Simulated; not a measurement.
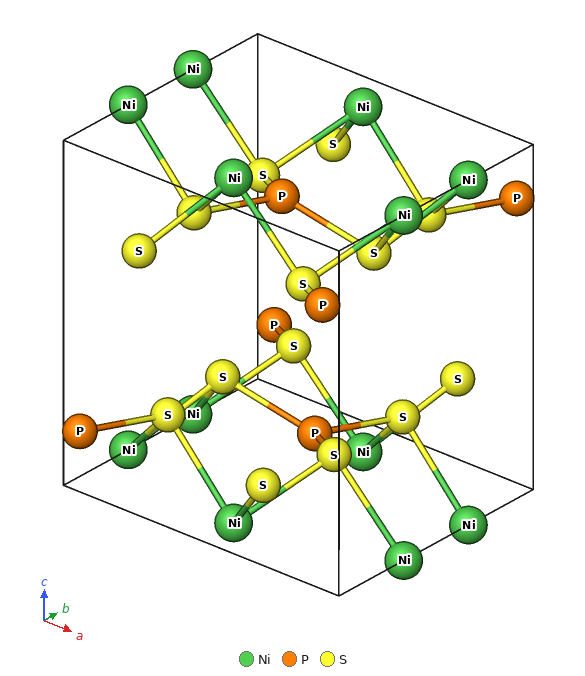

Structure drawing (ball-and-stick), viewed slightly off an axis. The frame is the conventional unit cell; atoms at its boundary are shown with their periodic copies. Cell: a = 5.71 Å, b = 9.91 Å, c = 6.53 Å, α = 90.00°, β = 106.93°, γ = 90.00°.

Provenance: a structure listed in the Materials Project. Earlier steps of the study, as a rule a relaxation of our own, may have changed the cell and positions, so they can lie some per cent off the listed ones. An electronic-structure calculation with the program was run on it.

### What is this?

The formula is NiPS$_{3}$. The atoms follow space group C2/m (No. 12); the Bravais lattice is base-centred monoclinic. In the cell are 4 Ni, 4 P, 12 S, which makes 4 formula units. Around each Ni lie six S in a distorted octahedral arrangement at about 2.3 Å. P bonds to three S and one P in a distorted tetrahedral arrangement (about 2.0 Å to S, 2.2 Å to P). Each S atom is coordinated by two Ni and one P in a trigonal pyramidal arrangement (about 2.4 Å to Ni, 2.0 Å to P). The contacts within bonding distance build NiPS3 layers parallel to (001).

Setup: DFT PBEsol, scalar-relativistic, plane waves, PAW; 420 eV cutoff, k-points about 0.17 Å⁻¹ apart, Gaussian smearing of 0.1 eV, no spin polarisation (a spin-restricted run, not always the ground state).

### Is it conducting or gapped at this level?

No gap: in this calculation bands cross the Fermi level.

### What charge does Bader's analysis assign to each element?

Ni +0.56 e; P +0.94 e; S -0.50 e.

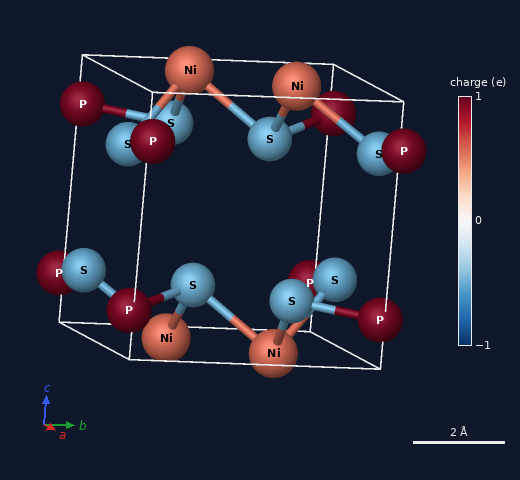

The atoms coloured by those charges. The run's cell of 10 atoms is drawn in a reduced setting, so axes and origin can differ from the first picture.

### Is the structure relaxed at this level of theory?

Yes. All forces vanish to within 0.01 eV/Å. The pressure is 0.0 GPa, close to zero.

The PBEsol single point behind this (10 atoms in its input) needed 2.7 min of wall time on 2 threads of Intel Xeon Platinum 8488C (Sapphire Rapids), with a peak memory of 2.3 GiB. Command: `dft run input.yaml --threads 2 --pin off --max-ram 5120MiB --backend cpu --events-out ev --progress --plain --runs-dir out`. The host was shared, so the time is rough. The program was a development build.
